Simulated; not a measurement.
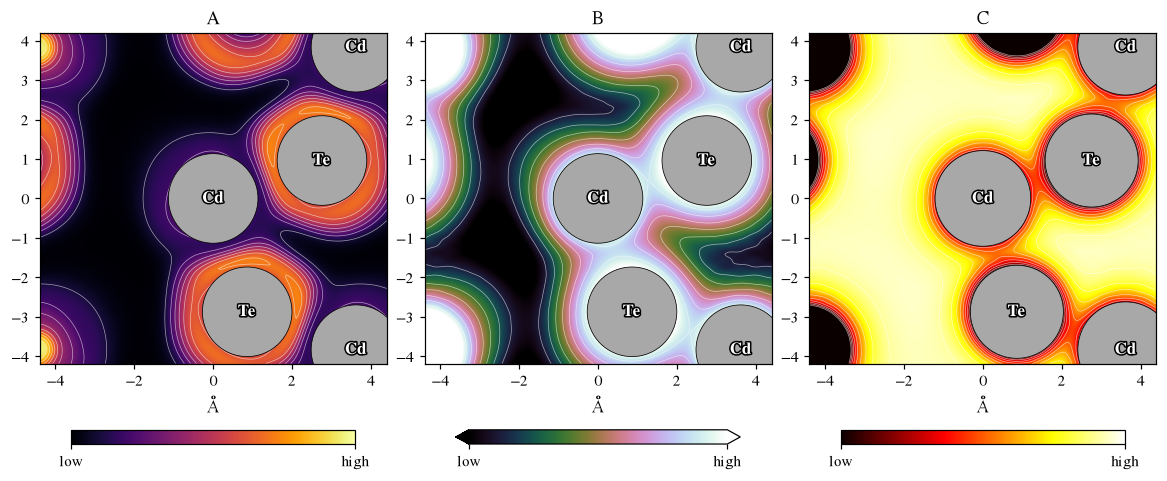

CdTe: 3 fields on the (100) plane of the conventional cell, with unlabelled colour scales. Grey discs cover the atomic cores.

Space group Cmc2₁; a point of a scan over the structure, not its minimum; a cell that goes back to a database of computed crystals (as listed there, or changed since), not necessarily the ambient phase; not relaxed (largest force 0.3 eV/Å); PAW files of the earlier set (soft_1).

These are results of DFT PBE, scalar-relativistic, plane waves, PAW, not measurements.

Question: The panels show electron localisation function, electrostatic potential energy of an electron and valence pseudo-density in some order. Assign them.

Answer: Panel A: electron localisation function. Panel B: valence pseudo-density. Panel C: electrostatic potential energy of an electron (low next to the atoms, rising into the space between them). From the grid: Cd–Te (2.92 Å): ρ is about 0.29 e/Å³ halfway; the ELF peaks at about 0.70 in the valence shell of Te, 1.2 Å from its nucleus, and drops to about 0.15 between the two atoms. Cd–Te (3.00 Å): ρ is about 0.26 e/Å³ halfway; the ELF peaks at about 0.70 in the valence shell of Te, 1.3 Å from its nucleus, and drops to about 0.15 between the two atoms.

The PBE single point behind this (4 atoms in its input) took 47 s (wall time) on 2 threads of Arm Neoverse N1, with a peak memory of 0.55 GiB. Command: `dft run input.yaml --threads 2 --pin off --max-ram 4096MiB --backend cpu --events-out ev --progress --plain --runs-dir out`. The host was shared with other jobs. The program was a development build.
